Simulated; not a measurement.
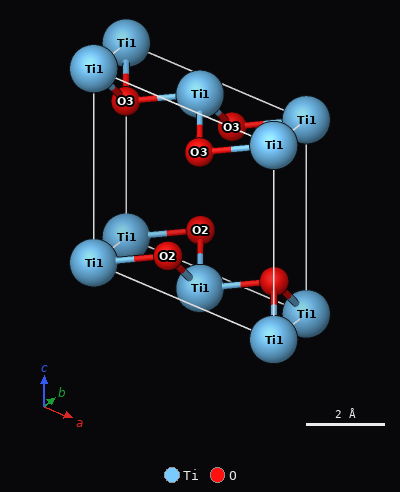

The input geometry of the first run (ball-and-stick view of the cell 2 times as large as that of the calculation, set on its symmetry axes, seen slightly off an axis; atoms are numbered from 1 in the order of the input). Near neighbours in the crystal (not all of them lie inside the picture): Ti has 6 O at 1.94 to 2.03 Å; O has 3 Ti at 1.94 to 2.03 Å.

**What a change does: single-point calculation on TiO2**

System: TiO2 (C2/m, 3 atoms in the cell).
Method of the first run: DFT PBE+D3(BJ), scalar-relativistic, plane waves, PAW, PAW set soft_1, no spin polarisation.

The structure derives from a Materials Project entry. Text and figures count atoms from 1; the logs count them from 0 in places.

The input, the first run:
```yaml
crystal:
  lattice:
    - [1.4862023484, 0.8580593258, 4.8692561771]
    - [-1.4862023484, 0.8580593258, 4.8692561771]
    - [0.0, -1.716118652, 4.869256177]
  atoms:
    - { symbol: Ti, position: [0.0, 0.0, 0.0] }
    - { symbol: O, position: [0.587594348, 0.587594348, 0.6260532272] }
    - { symbol: O, position: [0.412405652, 0.412405652, 0.3739467728] }
basis:
  ecutwfc: 520.0
kpoints:
  mp_grid: { grid: [12, 12, 12] }
hamiltonian:
  xc: pbe
  pseudopotentials: { kind: paw, paw: { folder: soft_1 } }
  dispersion: d3bj
scf:
  occupations: { method: gaussian, width: 0.05 }
output:
  forces: true
  stress: true
  eigenvalues: true
```

Command:
```bash
dft run input.yaml --threads 1 --pin off --max-ram 2048MiB --backend cpu --events-out ev --progress --plain --runs-dir out
```

Hardware: 1 thread of Arm Neoverse N1, 98 GiB of memory available, shared host.

Output, shortened to warnings, some set-up lines, iterations and results (the first run):
```
Basis set: ecut = 520 eV, 1033 PW (Γ), FFT grids on a1−a3, a2−a3, a3, exchange–correlation on 48×48×80 points (8 copies of the dense FFT grid, shifted against one another)
Symmetry: 4 space group operations
k-points: 476 of 1728
Initial density: superposition of atomic densities (chi_scale 0.1, normalization cell, long waves kept (reshape's long-wave potential 0.07 eV rms))
[...]
SCF iter   1: F=—  HF=-3639.350103 eV  |F-HF|=—  |Δ(HF+E_count)|=         —  Δρ=5.46e-2  dr2=1.91e0  ethr=3.10e-3  ⟨swp⟩=6.1  Hψ=35616  notcnv=0
SCF iter   2: F=—  HF=-3638.843446 eV  |F-HF|=—  |Δ(HF+E_count)|=   5.07e-1  Δρ=3.24e-2  dr2=4.13e-1  ethr=3.10e-3  ⟨swp⟩=2.1  Hψ=16269  notcnv=0
SCF iter   3: F=—  HF=-3638.953032 eV  |F-HF|=—  |Δ(HF+E_count)|=   1.10e-1  Δρ=4.87e-2  dr2=8.26e-1  ethr=1.72e-3  ⟨swp⟩=2.4  Hψ=13658  notcnv=0
SCF iter   4: F=—  HF=-3638.829551 eV  |F-HF|=—  |Δ(HF+E_count)|=   1.23e-1  Δρ=1.10e-2  dr2=3.32e-2  ethr=1.72e-3  ⟨swp⟩=2.2  Hψ=13796  notcnv=0
SCF iter   5: F=—  HF=-3638.837843 eV  |F-HF|=—  |Δ(HF+E_count)|=   8.29e-3  Δρ=9.85e-4  dr2=2.44e-4  ethr=1.38e-4  ⟨swp⟩=2.1  Hψ=12163  notcnv=0
SCF iter   6: F=—  HF=-3638.837926 eV  |F-HF|=—  |Δ(HF+E_count)|=   8.29e-5  Δρ=4.58e-4  dr2=5.47e-5  ethr=1.02e-6  ⟨swp⟩=2.0  Hψ=13444  notcnv=0
SCF iter   7: F=—  HF=-3638.837914 eV  |F-HF|=—  |Δ(HF+E_count)|=   1.25e-5  Δρ=1.36e-4  dr2=6.12e-6  ethr=2.28e-7  ⟨swp⟩=2.9  Hψ=14896  notcnv=0
SCF iter   8: F=-3638.837914 eV  HF=-3638.837914 eV  |F-HF|=2.85e-8  |Δ(HF+E_count)|=   2.21e-7  Δρ=1.80e-5  dr2=7.21e-8  ethr=4.17e-10  ⟨swp⟩=4.7  Hψ=40242  notcnv=0
SCF 1 converged in 8 iterations: F = -3638.837914 eV  dr2 = 7.21e-8
SCF converged after 8 iterations
Free energy (F): -3638.837914 eV
Harris-Foulkes:  -3638.837914 eV  (|F-HF|=2.85e-8)
Internal energy: -3638.837914 eV  (E = F + TS)
E sigma→0 (E₀):  -3638.837914 eV
Fermi energy:    7.165886 eV
--- Per-component energies (eV) ---
  E_band       = -262.750391
  E_kinetic    = 615.928572
  E_local      = -2269.946412  (includes V_loc(G=0)·N_el)
  E_nonlocal   = 161.947979
  E_hartree    = 907.509983
  E_xc         = -260.290183
  E_vxc        = -329.391509  (∫ρ·V_xc dr)
  E_paw        = -1364.940773  (= ΣΔE_a)
  E_vpaw       = -256.320284  (= ΣTr[D̂ρ^β])
  E_aug_tail   = 0.000392  (compensation charges beyond the density's cutoff)
  E_ewald      = -1428.448055
  E_disp       = -0.599418  (pairwise vdW)
  E_smearing   = -0.000000  (= −TS)
  E_closure    = -0.000000  (closes the sum)
  Σ components = -3638.837914   (vs F -3638.837914, Δ=0.00e0)
--- Forces (eV/Å), atoms counted from 1 ---
  atom   1  Ti     0.00000000    -0.00000000     0.00000000
  atom   2  O      0.00000000     0.89016861    -0.11243606
  atom   3  O      0.00000000    -0.89016861     0.11243606
  max |Σ_I F_I| component: 1.39e-17 eV/Å
--- Stress (GPa, compression-positive) ---
        1.412927      -0.000000      -0.000000
       -0.000000      -0.177444      -7.516371
       -0.000000      -7.516369       0.900977
  P = ⅓ Tr σ = 0.7122 GPa (7.122 kbar)
```

The input of the second run differs as follows (lines with − go, lines with + come):
```diff
-basis:
-  ecutwfc: 520.0
-  mp_grid: { grid: [12, 12, 12] }
+  mp_grid: { grid: [18, 18, 18] }
```

Predict how the results change.

The free energy of the second run is 2.8 meV per atom higher, the joint effect of these numerical settings. The number of SCF iterations is the same. The irreducible k-points go from 476 to 1550. The plane waves at Γ go from 1033 to 707. On the same kind of shared host the second run took about 2.7 times as long.

Output, shortened to warnings, some set-up lines, iterations and results (the second run):
```
Basis set: ecut = 420 eV, 707 PW (Γ), FFT grids on a1−a3, a2−a3, a3, exchange–correlation on 40×40×72 points (8 copies of the dense FFT grid, shifted against one another)
Symmetry: 4 space group operations
k-points: 1550 of 5832
Initial density: superposition of atomic densities (chi_scale 0.1, normalization cell, long waves kept (reshape's long-wave potential 0.07 eV rms))
[...]
SCF iter   1: F=—  HF=-3639.342249 eV  |F-HF|=—  |Δ(HF+E_count)|=         —  Δρ=5.45e-2  dr2=1.91e0  ethr=3.10e-3  ⟨swp⟩=6.1  Hψ=116014  notcnv=0
SCF iter   2: F=—  HF=-3638.836276 eV  |F-HF|=—  |Δ(HF+E_count)|=   5.06e-1  Δρ=3.25e-2  dr2=4.16e-1  ethr=3.10e-3  ⟨swp⟩=2.1  Hψ=52848  notcnv=0
SCF iter   3: F=—  HF=-3638.945715 eV  |F-HF|=—  |Δ(HF+E_count)|=   1.09e-1  Δρ=4.88e-2  dr2=8.30e-1  ethr=1.73e-3  ⟨swp⟩=2.4  Hψ=44412  notcnv=0
SCF iter   4: F=—  HF=-3638.821474 eV  |F-HF|=—  |Δ(HF+E_count)|=   1.24e-1  Δρ=1.10e-2  dr2=3.33e-2  ethr=1.73e-3  ⟨swp⟩=2.2  Hψ=45125  notcnv=0
SCF iter   5: F=—  HF=-3638.829545 eV  |F-HF|=—  |Δ(HF+E_count)|=   8.07e-3  Δρ=9.77e-4  dr2=2.53e-4  ethr=1.39e-4  ⟨swp⟩=2.1  Hψ=39297  notcnv=0
SCF iter   6: F=—  HF=-3638.829630 eV  |F-HF|=—  |Δ(HF+E_count)|=   8.45e-5  Δρ=4.49e-4  dr2=5.45e-5  ethr=1.05e-6  ⟨swp⟩=2.0  Hψ=43564  notcnv=0
SCF iter   7: F=—  HF=-3638.829567 eV  |F-HF|=—  |Δ(HF+E_count)|=   6.29e-5  Δρ=1.32e-4  dr2=6.10e-6  ethr=2.27e-7  ⟨swp⟩=2.8  Hψ=47785  notcnv=0
SCF iter   8: F=-3638.829567 eV  HF=-3638.829567 eV  |F-HF|=2.87e-8  |Δ(HF+E_count)|=   1.84e-7  Δρ=1.76e-5  dr2=7.40e-8  ethr=4.17e-10  ⟨swp⟩=4.9  Hψ=130174  notcnv=0
SCF 1 converged in 8 iterations: F = -3638.829567 eV  dr2 = 7.40e-8
SCF converged after 8 iterations
Free energy (F): -3638.829567 eV
Harris-Foulkes:  -3638.829567 eV  (|F-HF|=2.87e-8)
Internal energy: -3638.829567 eV  (E = F + TS)
E sigma→0 (E₀):  -3638.829567 eV
Fermi energy:    7.169764 eV
--- Per-component energies (eV) ---
  E_band       = -262.743174
  E_kinetic    = 616.131490
  E_local      = -2269.917962  (includes V_loc(G=0)·N_el)
  E_nonlocal   = 161.720067
  E_hartree    = 907.468920
  E_xc         = -260.345201
  E_vxc        = -329.462660  (∫ρ·V_xc dr)
  E_paw        = -1364.840905  (= ΣΔE_a)
  E_vpaw       = -256.164362  (= ΣTr[D̂ρ^β])
  E_aug_tail   = 0.001495  (compensation charges beyond the density's cutoff)
  E_ewald      = -1428.448055
  E_disp       = -0.599418  (pairwise vdW)
  E_smearing   = -0.000000  (= −TS)
  E_closure    = 0.000000  (closes the sum)
  Σ components = -3638.829567   (vs F -3638.829567, Δ=0.00e0)
--- Forces (eV/Å), atoms counted from 1 ---
  atom   1  Ti     0.00000000     0.00000000     0.00000000
  atom   2  O      0.00000000     0.88993738    -0.11237415
  atom   3  O      0.00000000    -0.88993738     0.11237415
  max |Σ_I F_I| component: 2.22e-16 eV/Å
--- Stress (GPa, compression-positive) ---
        1.406367      -0.000000      -0.000000
       -0.000000      -0.191288      -7.514897
       -0.000000      -7.514896       0.897627
  P = ⅓ Tr σ = 0.7042 GPa (7.042 kbar)
```

The two runs side by side:

```csv
quantity,the first run,the second run
outcome,converged,converged
free energy per atom (eV),−1212.9460,−1212.9432
gap on the mesh (eV),2.32,2.31
pressure (GPa),0.71,0.70
largest force (eV/Å),0.897,0.897
SCF iterations,8,8
irreducible k-points,476,1550
plane waves at Γ,1033,707
wall time (shared host),38 s,1.7 min
```
